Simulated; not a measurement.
Mg8AuO8 (cell with a defect)

The calculation's input:

```
accuracy: low
crystal:
  lattice:
    - [0.0, 4.203, 4.203]
    - [4.203, 0.0, 4.203]
    - [4.203, 4.203, 0.0]
  atoms:
    - { symbol: Mg, position: [0.0, 0.0, 0.0] }
    - { symbol: O, position: [0.25, 0.25, 0.25] }
    - { symbol: Mg, position: [0.0, 0.0, 0.5] }
    - { symbol: O, position: [0.25, 0.25, 0.75] }
    - { symbol: Mg, position: [0.0, 0.5, 0.0] }
    - { symbol: O, position: [0.25, 0.75, 0.25] }
    - { symbol: Mg, position: [0.0, 0.5, 0.5] }
    - { symbol: O, position: [0.25, 0.75, 0.75] }
    - { symbol: Mg, position: [0.5, 0.0, 0.0] }
    - { symbol: O, position: [0.75, 0.25, 0.25] }
    - { symbol: Mg, position: [0.5, 0.0, 0.5] }
    - { symbol: O, position: [0.75, 0.25, 0.75] }
    - { symbol: Mg, position: [0.5, 0.5, 0.0] }
    - { symbol: O, position: [0.75, 0.75, 0.25] }
    - { symbol: Mg, position: [0.5, 0.5, 0.5] }
    - { symbol: O, position: [0.75, 0.75, 0.75] }
    - { symbol: Au, position: [0.8762816, 0.3702499, 0.3761122], spin: 1.0 }
magnetization:
  spin_polarized: true
basis:
  ecutwfc: 420.0
kpoints:
  mp_grid: { grid: [2, 2, 2] }
hamiltonian:
  xc: lda
  pseudopotentials: { kind: paw, paw: { folder: soft_1 } }
scf:
  occupations: { method: fermi_dirac, width: 0.05 }
  lower_state_search: "off"
relax:
  f_tol: 0.08
  max_steps: 25
  adjacent_minimum: "off"
output:
  write_density: true
  write_potential: true
  elf: true
  volumetric_format: npy
```

Launched as:

```sh
dft run input.yaml --threads 2 --pin off --max-ram 5120MiB --backend cpu --events-out ev --progress --plain --runs-dir out
```

The fields are those of the run's last geometry, not of the input's.

PAW files of the earlier set (soft_1); the program warned that a starting moment wasn't kept; spin-polarised, but the moments vanished.

The calculation used DFT LDA, scalar-relativistic, plane waves, PAW.

What can the converged valence pseudo-density and electron localisation function tell about the bonding?

Mg–O (1.93 Å): ρ is about 0.49 e/Å³ halfway; the ELF peaks at about 0.85 in the valence shell of O, 0.7 Å from its nucleus, and is about 0.35 at the midpoint.
Au–O (2.10 Å): the density is about 0.75 e/Å³ at the midpoint; the ELF peaks at about 0.80 in the valence shell of O, 0.6 Å from its nucleus, and drops to about 0.15 between the two atoms.
Mg–O (2.11 Å): the density is about 0.32 e/Å³ at the midpoint; the ELF peaks at about 0.85 in the valence shell of O, 0.6 Å from its nucleus, and is about 0.35 at the midpoint.

Metal or insulator at this level of theory?

It has no gap at the Fermi level at this level of theory.

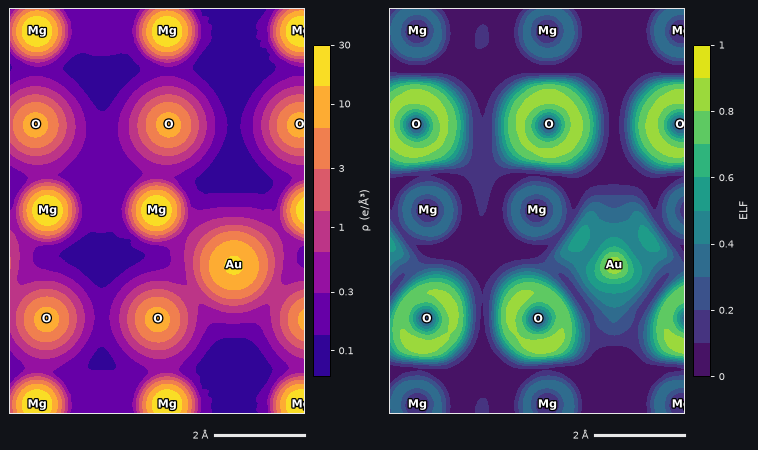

Computed valence pseudo-density and electron localisation function on the (101̄) plane of the calculation cell, in this order. 

Time and hardware: a run of the LDA relaxation behind this (17 atoms in its input) took 39 s (wall time) on 2 threads of Arm Neoverse V1, with a peak memory of 0.52 GiB. The host was shared, and the program was a development build.
